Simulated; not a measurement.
# Calculations on SiO2

**1. Relaxation**

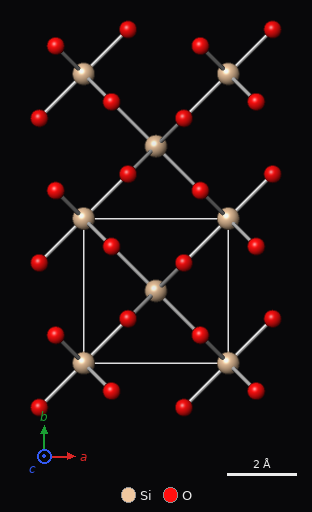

A crystal of SiO2 (set up in P4_2/mnm) (coarse preliminary run), before the relaxation. Style: ball-and-stick. Shown: the cell of the calculation, repeated 1 × 2 × 1 with one cell outlined, along the c axis.

Level of theory: DFT r2SCAN, scalar-relativistic, plane waves, PAW.

Input file:
```yaml
crystal:
  lattice:
    - [4.233169, 0.0, 0.0]
    - [0.0, 4.233169, 0.0]
    - [0.0, 0.0, 2.693495]
  atoms:
    - { symbol: Si, position: [0.5, 0.5, 0.5] }
    - { symbol: Si, position: [0.0, 0.0, 0.0] }
    - { symbol: O, position: [0.693161, 0.693161, 0.0] }
    - { symbol: O, position: [0.193161, 0.806839, 0.5] }
    - { symbol: O, position: [0.306839, 0.306839, 0.0] }
    - { symbol: O, position: [0.806839, 0.193161, 0.5] }
basis:
  ecutwfc: 500
kpoints:
  mp_grid: { grid: [6, 6, 8] }
hamiltonian:
  xc: r2scan
scf:
  occupations: { method: gaussian, width: 0.1 }
output:
  forces: true
  stress: true
  eigenvalues: true
relax:
  adjacent_minimum: "off"
  f_tol: 0.05
  max_steps: 80
  cell: { stress_tol: 0.5 }
```

Launched with:
```bash
dft run input.yaml --threads 1 --pin off --max-ram 2560MiB --backend cpu --events-out ev --progress --plain --runs-dir out
```

Q: What does the optimiser find from here?

A: The largest moves relative to the cell, 0.004 Å, are those of O3, O4, O5 and O6. O6 goes along [−1 1 0]. Si stays in place. Cell: a = b 4.233 → 4.185 Å (−1.1 %), c 2.693 → 2.667 Å (−1.0 %). Volume −3.2 %. Near-neighbour distances that change, for instance: Si1–O4 1.837 → 1.812 Å, Si1–O3 1.775 → 1.760 Å. The space group stays P4_2/mnm (No. 136). After 3 accepted moves (4 points after the start) the energy has fallen by 7.6 meV per atom. The largest force component goes from 0.07 to 0.0036 eV/Å. Pressure: −9.61 GPa at the start and 0.18 GPa at the end. At 1 point the geometry stayed and the basis and grid were re-selected for the new cell (energy shift of 0.2 meV per atom at most each time). Cost: 17 s on 1 thread of Intel(R) Xeon(R) 6975P-C (Granite Rapids), on a shared host, peak memory 0.47 GiB.

The end point in the same view:

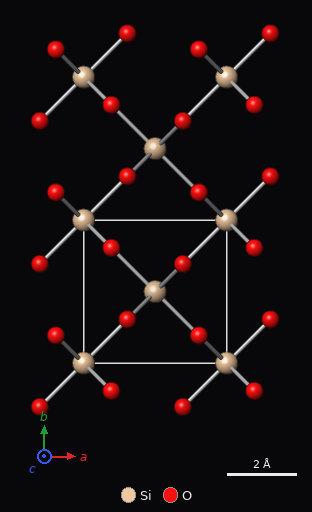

**2. Scan**

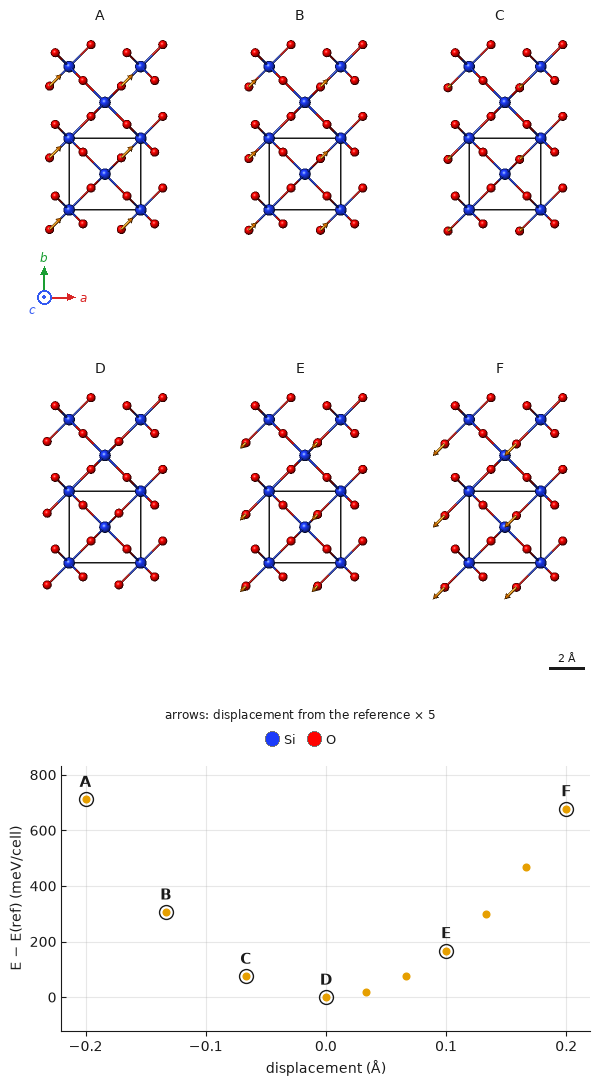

A crystal of SiO₂ (P4_2/mnm): an O atom (one in each cell of 6 atoms) is moved towards the nearest copy of atom 5 (O) at 2.295 Å, all else fixed. The lettered frames are marked on the plot. A ball-and-stick model of the cell of the calculation, repeated 1 × 2 × 3 with one cell outlined, seen along the c axis. Orange arrows: displacements from the reference.

All numbers below come from an electronic-structure code, DFT r2SCAN, scalar-relativistic, plane waves, PAW. Settings: plane-wave cutoff 500 eV; k-point mesh 6 × 6 × 8; occupations gaussian; smearing width 0.05 eV; no spin polarisation. Energies (free energies at the smearing named) are counted from the relaxed crystal.

Read off the main features of the energy profile.

Answer. The lowest computed point lies at the displacement 0.00 Å (0 meV/cell). At the ends of the scan the energy is 712 meV/cell (−0.20 Å) and 678 meV/cell (0.20 Å). The curvature at zero is about 34 eV/Å². The well is nearly symmetric. At the highest point the shortest interatomic distance is 1.61 Å, against 1.76 Å in the reference. The distortion takes the space group from P4_2/mnm to Amm2.

**3. Scan**

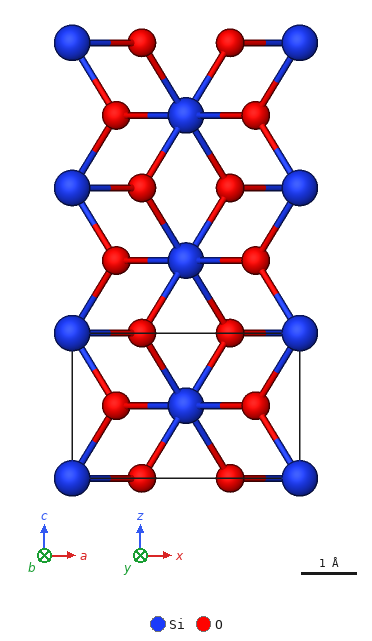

Energy scan for crystalline SiO2 (P4_2/mnm), in which the ratio of the cell's length along z to its lengths across, counted as 1 for the reference, is changed at fixed volume (a c/a path), with the atoms kept at their fractional coordinates. x, y and z are the Cartesian axes of the input. The picture shows the reference cell. The picture is a ball-and-stick view of the cell of the calculation, repeated 1 × 2 × 3 with one cell outlined, seen along the b axis.

Method: DFT r2SCAN, scalar-relativistic, plane waves, PAW. (plane-wave cutoff 500 eV; k-point mesh 6 × 6 × 10; occupations gaussian; smearing width 0.05 eV; no spin polarisation). Energies (free energies at the smearing named) are counted from the relaxed crystal.

```
Si O
1.0
     4.18541    0.00000    0.00000
     0.00000    4.18541    0.00000
     0.00000    0.00000    2.66874
Si O
2 4
Direct
  0.50000 0.50000 0.50000
  0.00000 0.00000 0.00000
  0.69389 0.69389 0.00000
  0.19389 0.80611 0.50000
  0.30611 0.30611 0.00000
  0.80611 0.19389 0.50000
```

> Predict the energy profile (the relative ratio: 0.80, 0.85, 0.92, 0.96, 1.00, 1.05, 1.10, 1.20, 1.30).

```csv
axial ratio over its reference value,ΔE (meV/atom)
0.80,485
0.85,245
0.92,60
0.96,14
1.00,0
1.05,18
1.10,68
1.20,231
1.30,447
```

The lowest computed point lies at the relative ratio 1.00 (0 meV/atom). The end points stand at 485 meV/atom (0.80) and 447 meV/atom (1.30). The distortion keeps the space group P4_2/mnm. At the relative ratio 1.30 the cell of the drawing goes a 4.185 → 3.835 Å, b 4.185 → 3.835 Å, c 2.669 → 3.179 Å.

The computed profile:

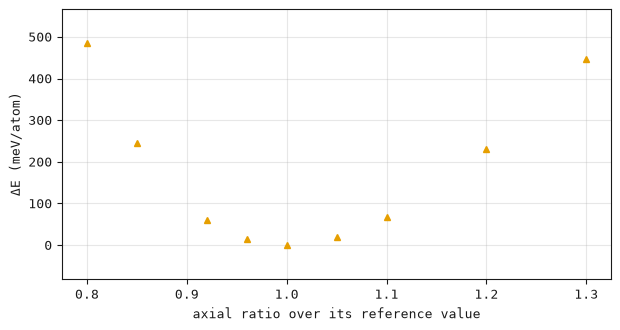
